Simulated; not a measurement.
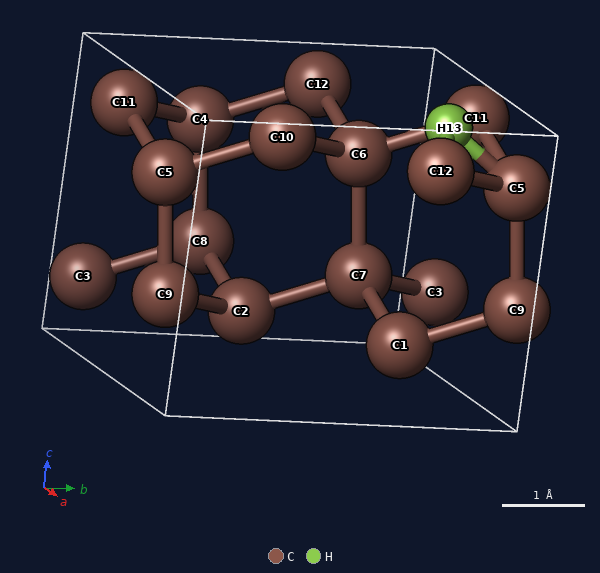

Fig. 1: The structure (ball-and-stick view of the cell of the calculation, seen slightly off an axis; atoms are numbered from 1 in the order of the input).

## C12H: a changed input and its effect

System: C12H (defect cell, 13 atoms in the cell, total charge +1).
Method of the first run: DFT PBE, scalar-relativistic, plane waves, PAW, PAW set soft_1, no spin polarisation.

The structure derives from an entry of the Crystallography Open Database. Text and figures count atoms from 1; the logs count them from 0 in places.

Input file, the first run:
```yaml
crystal:
  lattice:
    - [-3.5715485858, -1.7857742929, -1.7857742929]
    - [-1.7857742929, -3.5715485858, 1.7857742929]
    - [-3.5715485858, 1.7857742929, 1.7857742929]
  atoms:
    - { symbol: C, position: [0.9166666667, 0.6666666667, 0.25] }
    - { symbol: C, position: [0.5833333333, 0.3333333333, 0.25] }
    - { symbol: C, position: [0.25, 0.0, 0.25] }
    - { symbol: C, position: [0.0833333333, 0.3333333333, 0.75] }
    - { symbol: C, position: [0.75, 0.0, 0.75] }
    - { symbol: C, position: [0.4166666667, 0.6666666667, 0.75] }
    - { symbol: C, position: [0.5416666667, 0.6666666667, 0.375] }
    - { symbol: C, position: [0.2083333333, 0.3333333333, 0.375] }
    - { symbol: C, position: [0.875, 0.0, 0.375] }
    - { symbol: C, position: [0.7083333333, 0.3333333333, 0.875] }
    - { symbol: C, position: [0.375, 0.0, 0.875] }
    - { symbol: C, position: [0.0416666667, 0.6666666667, 0.875] }
    - { symbol: H, position: [0.7291666667, 0.7916666667, -0.0625] }
total_charge: 1
basis:
  ecutwfc: 420
kpoints:
  mp_grid: { grid: [6, 6, 6] }
hamiltonian:
  xc: pbe
  pseudopotentials: { kind: paw, paw: { folder: soft_1 } }
scf:
  occupations: { method: gaussian, width: 0.05 }
output:
  forces: true
  stress: true
  eigenvalues: true
```

Command:
```bash
dft run input.yaml --threads 4 --pin off --max-ram 8192MiB --backend cpu --events-out ev --progress --plain --runs-dir out
```

Hardware: 4 threads of Arm Neoverse N1, 98 GiB of memory available, shared host.

Output, shortened to warnings, some set-up lines, iterations and results (the first run):
```
Basis set: ecut = 420 eV, 1341 PW (Γ), exchange–correlation on 60×60×60 points (8 copies of the dense FFT grid, shifted against one another)
Symmetry: 1 space group operations
k-points: 112 of 216 (time reversal used)
Initial density: superposition of atomic densities (chi_scale 0.1, normalization cell, long waves kept (reshape's long-wave potential 0.03 eV rms))
[...]
SCF iter   1: F=—  HF=-3038.888136 eV  |F-HF|=—  |Δ(HF+E_count)|=         —  Δρ=1.43e-1  dr2=1.02e1  ethr=3.10e-3  ⟨swp⟩=5.9  Hψ=18408  notcnv=0  defer=179
SCF iter   2: F=—  HF=-3035.489116 eV  |F-HF|=—  |Δ(HF+E_count)|=    3.40e0  Δρ=5.72e-2  dr2=1.41e0  ethr=3.10e-3  ⟨swp⟩=3.0  Hψ=8998  notcnv=0  defer=807
SCF iter   3: F=—  HF=-3035.144847 eV  |F-HF|=—  |Δ(HF+E_count)|=   3.44e-1  Δρ=9.17e-3  dr2=5.17e-2  ethr=2.94e-3  ⟨swp⟩=2.8  Hψ=6437  notcnv=0  defer=807
SCF iter   4: F=—  HF=-3035.134865 eV  |F-HF|=—  |Δ(HF+E_count)|=   9.98e-3  Δρ=3.61e-3  dr2=5.93e-3  ethr=1.08e-4  ⟨swp⟩=2.9  Hψ=6709  notcnv=0  defer=374
SCF iter   5: F=—  HF=-3035.134707 eV  |F-HF|=—  |Δ(HF+E_count)|=   1.58e-4  Δρ=1.01e-3  dr2=6.84e-4  ethr=1.24e-5  ⟨swp⟩=2.1  Hψ=5580  notcnv=0  defer=370
SCF iter   6: F=—  HF=-3035.134603 eV  |F-HF|=—  |Δ(HF+E_count)|=   1.04e-4  Δρ=2.06e-4  dr2=1.11e-5  ethr=1.42e-6  ⟨swp⟩=2.0  Hψ=5244  notcnv=0  defer=370
SCF iter   7: F=—  HF=-3035.134617 eV  |F-HF|=—  |Δ(HF+E_count)|=   1.36e-5  Δρ=7.18e-5  dr2=1.68e-6  ethr=2.31e-8  ⟨swp⟩=2.0  Hψ=6177  notcnv=0  defer=370
SCF iter   8: F=—  HF=-3035.134618 eV  |F-HF|=—  |Δ(HF+E_count)|=   1.62e-6  Δρ=2.30e-5  dr2=2.06e-7  ethr=3.50e-9  ⟨swp⟩=2.0  Hψ=6000  notcnv=0  defer=370
SCF iter   9: F=-3035.134618 eV  HF=-3035.134618 eV  |F-HF|=6.80e-9  |Δ(HF+E_count)|=   1.91e-7  Δρ=5.15e-6  dr2=1.02e-8  ethr=2.08e-10  ⟨swp⟩=12.1  Hψ=18419  notcnv=0
SCF 1 converged in 9 iterations: F = -3035.134618 eV  dr2 = 1.02e-8
SCF converged after 9 iterations
Free energy (F): -3035.134618 eV
Harris-Foulkes:  -3035.134618 eV  (|F-HF|=6.80e-9)
Internal energy: -3035.134618 eV  (E = F + TS)
E sigma→0 (E₀):  -3035.134618 eV
Fermi energy:    14.918349 eV
--- Per-component energies (eV) ---
  E_band       = 205.309958
  E_kinetic    = 1075.205125
  E_local      = -660.655726  (includes V_loc(G=0)·N_el)
  E_nonlocal   = 272.965663
  E_hartree    = 157.594171
  E_xc         = -571.550633
  E_vxc        = -705.874491  (∫ρ·V_xc dr)
  E_paw        = -1198.846213  (= ΣΔE_a)
  E_vpaw       = -91.517467  (= ΣTr[D̂ρ^β])
  E_aug_tail   = -0.000730  (compensation charges beyond the density's cutoff)
  E_ewald      = -2109.846274
  E_smearing   = -0.000000  (= −TS)
  E_closure    = -0.000000  (closes the sum)
  E_deformation_potential = 21.936820  (in the stress; not in F)
  Σ components = -3035.134618   (vs F -3035.134618, Δ=0.00e0)
--- Forces (eV/Å), atoms counted from 1 ---
  atom   1  C     -1.24762077     0.85032567     0.41450851
  atom   2  C     -0.21598993     0.29835156     0.34538927
  atom   3  C     -0.30679006     0.40883478     0.70546244
  atom   4  C      0.48082439    -0.18331709    -0.73671633
  atom   5  C      1.39597939    -4.84083655     0.70413376
  atom   6  C      0.32167231    -0.68815847    -0.26829985
  atom   7  C      0.09825121     0.38367198     0.15611871
  atom   8  C      0.11732103    -0.24043083    -0.23978358
  atom   9  C      0.42781107     0.01642933    -0.66505538
  atom  10  C     -0.33859967     0.80419251     0.18159454
  atom  11  C      1.68651459     0.64733127     1.73404342
  atom  12  C     -3.01786695     0.93398812    -3.87049247
  atom  13  H      0.59849979     1.60961104     1.53909268
  max |Σ_I F_I| component: 6.69e-6 eV/Å
--- Stress (GPa, compression-positive) ---
       26.296047      -2.163490       5.962556
       -2.163490      25.519928      -0.163939
        5.962555      -0.163938      27.179015
  P = ⅓ Tr σ = 26.3317 GPa (263.317 kbar)
```

The input of the second run differs as follows (lines with − go, lines with + come):
```diff
-    - { symbol: H, position: [0.7291666667, 0.7916666667, -0.0625] }
+    - { symbol: H, position: [0.6875, 0.625, 0.0625] }
+  ecutrho_ratio: 4
+  algorithm: density_mixing
+  mixing: { preconditioner: kerker }
```

How does the second run compare with the first run?

With the same functional and potentials, the second run lies 6.6 meV per atom higher (other lines of the input change too). The gap on the mesh goes from 2.84 to 1.52 eV. The largest force goes from 5.087 to 1.533 eV/Å. The SCF takes 8 iterations against 9.

Output, shortened to warnings, some set-up lines, iterations and results (the second run):
```
Basis set: ecut = 420 eV, 1341 PW (Γ), exchange–correlation on 60×60×60 points (8 copies of the dense FFT grid, shifted against one another)
Symmetry: 1 space group operations
k-points: 112 of 216 (time reversal used)
Initial density: superposition of atomic densities (chi_scale 0.1, normalization cell, long waves kept (reshape's long-wave potential 0.03 eV rms))
[...]
SCF iter   1: F=—  HF=-3038.829582 eV  |F-HF|=—  |Δ(HF+E_count)|=         —  Δρ=1.43e-1  dr2=1.02e1  ethr=3.10e-3  ⟨swp⟩=6.0  Hψ=17921  notcnv=0  defer=314
SCF iter   2: F=—  HF=-3036.346972 eV  |F-HF|=—  |Δ(HF+E_count)|=    2.48e0  Δρ=8.45e-2  dr2=3.75e0  ethr=3.10e-3  ⟨swp⟩=2.8  Hψ=8446  notcnv=0  defer=810
SCF iter   3: F=—  HF=-3035.008438 eV  |F-HF|=—  |Δ(HF+E_count)|=    1.34e0  Δρ=9.71e-3  dr2=3.85e-2  ethr=3.10e-3  ⟨swp⟩=3.0  Hψ=7132  notcnv=0  defer=362
SCF iter   4: F=—  HF=-3035.046949 eV  |F-HF|=—  |Δ(HF+E_count)|=   3.85e-2  Δρ=2.03e-3  dr2=2.11e-3  ethr=8.02e-5  ⟨swp⟩=2.3  Hψ=7675  notcnv=0  defer=389
SCF iter   5: F=—  HF=-3035.048213 eV  |F-HF|=—  |Δ(HF+E_count)|=   1.26e-3  Δρ=5.35e-4  dr2=1.55e-4  ethr=4.39e-6  ⟨swp⟩=2.0  Hψ=5945  notcnv=0  defer=277
SCF iter   6: F=—  HF=-3035.048317 eV  |F-HF|=—  |Δ(HF+E_count)|=   1.04e-4  Δρ=1.30e-4  dr2=1.08e-5  ethr=3.23e-7  ⟨swp⟩=2.0  Hψ=5988  notcnv=0  defer=277
SCF iter   7: F=—  HF=-3035.048317 eV  |F-HF|=—  |Δ(HF+E_count)|=   1.43e-7  Δρ=3.01e-5  dr2=7.63e-7  ethr=2.25e-8  ⟨swp⟩=2.0  Hψ=6005  notcnv=0  defer=277
SCF iter   8: F=-3035.048317 eV  HF=-3035.048317 eV  |F-HF|=2.43e-8  |Δ(HF+E_count)|=   1.28e-8  Δρ=9.04e-6  dr2=7.22e-8  ethr=2.08e-10  ⟨swp⟩=11.6  Hψ=17772  notcnv=0
SCF 1 converged in 8 iterations: F = -3035.048317 eV  dr2 = 7.22e-8
SCF converged after 8 iterations
Free energy (F): -3035.048317 eV
Harris-Foulkes:  -3035.048317 eV  (|F-HF|=2.43e-8)
Internal energy: -3035.048317 eV  (E = F + TS)
E sigma→0 (E₀):  -3035.048317 eV
Fermi energy:    14.248911 eV
--- Per-component energies (eV) ---
  E_band       = 210.689825
  E_kinetic    = 1071.375793
  E_local      = -645.523847  (includes V_loc(G=0)·N_el)
  E_nonlocal   = 272.640620
  E_hartree    = 154.015708
  E_xc         = -570.715756
  E_vxc        = -704.842226  (∫ρ·V_xc dr)
  E_paw        = -1198.421512  (= ΣΔE_a)
  E_vpaw       = -90.991557  (= ΣTr[D̂ρ^β])
  E_aug_tail   = -0.000378  (compensation charges beyond the density's cutoff)
  E_ewald      = -2118.418944
  E_smearing   = -0.000000  (= −TS)
  E_closure    = -0.000000  (closes the sum)
  E_deformation_potential = 21.936820  (in the stress; not in F)
  Σ components = -3035.048317   (vs F -3035.048317, Δ=0.00e0)
--- Forces (eV/Å), atoms counted from 1 ---
  atom   1  C     -1.43186934    -0.47380198    -0.27467139
  atom   2  C      0.44757978     1.35639925    -0.19260573
  atom   3  C      0.30813978    -0.19736133     0.77582745
  atom   4  C      0.11989401    -0.15986722    -0.78303736
  atom   5  C      0.22268775    -0.31961826    -0.05288966
  atom   6  C     -0.09009227     0.25907913     0.15869329
  atom   7  C     -0.32517030     0.36939399     1.28763083
  atom   8  C      0.13023962     0.02403352     0.14644772
  atom   9  C     -0.12364000    -0.10595842     0.10590447
  atom  10  C      0.97127076     0.05226961    -0.65253854
  atom  11  C      0.45768224    -0.49597404     0.23424518
  atom  12  C     -0.02131507    -1.00514556    -0.66616536
  atom  13  H     -0.66543660     0.69657499    -0.08683697
  max |Σ_I F_I| component: 2.96e-5 eV/Å
--- Stress (GPa, compression-positive) ---
       22.458304       0.753446      -0.292264
        0.753446      22.214172       0.383457
       -0.292264       0.383457      23.410254
  P = ⅓ Tr σ = 22.6942 GPa (226.942 kbar)
```

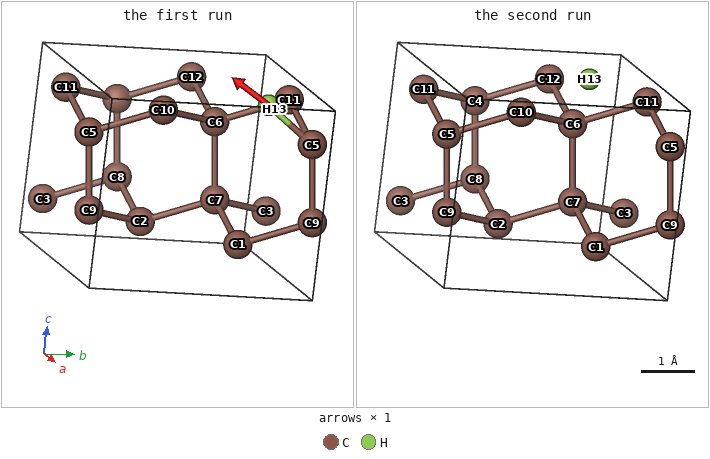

Fig. 2: The two input geometries at one scale (ball-and-stick view of the cell of the calculation, seen slightly off an axis). The red arrows on the first give the shifts of the atoms relative to the cell, at true length. The atom that moves furthest is H13 (0.89 Å). C stays in place. The cell doesn't change. Among the contacts that change: C5–H13 1.138 → 2.021 Å, C7–H13 1.920 → 1.302 Å, C12–H13 1.138 → 1.578 Å.

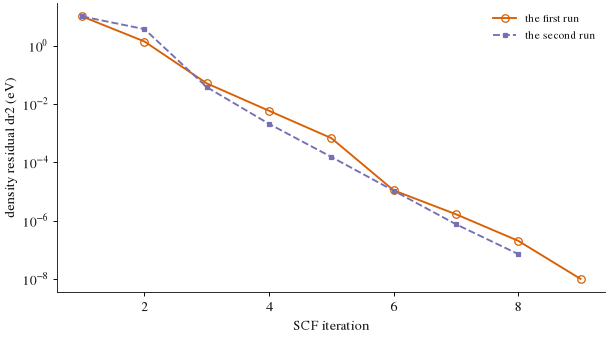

Fig. 3: Convergence of the two runs: density residual dr2 against the SCF iteration. The first run takes 9 iterations in all, and the second run takes 8.

The two runs side by side:

| quantity | the first run | the second run |
| --- | --- | --- |
| outcome | converged | converged |
| free energy per atom (eV) | −233.4719 | −233.4653 |
| gap on the mesh (eV) | 2.84 | 1.52 |
| largest force (eV/Å) | 5.087 | 1.533 |
| SCF iterations | 9 | 8 |
| irreducible k-points | 112 | 112 |
| plane waves at Γ | 1341 | 1341 |
| wall time (shared host) | 14 s | 13 s |
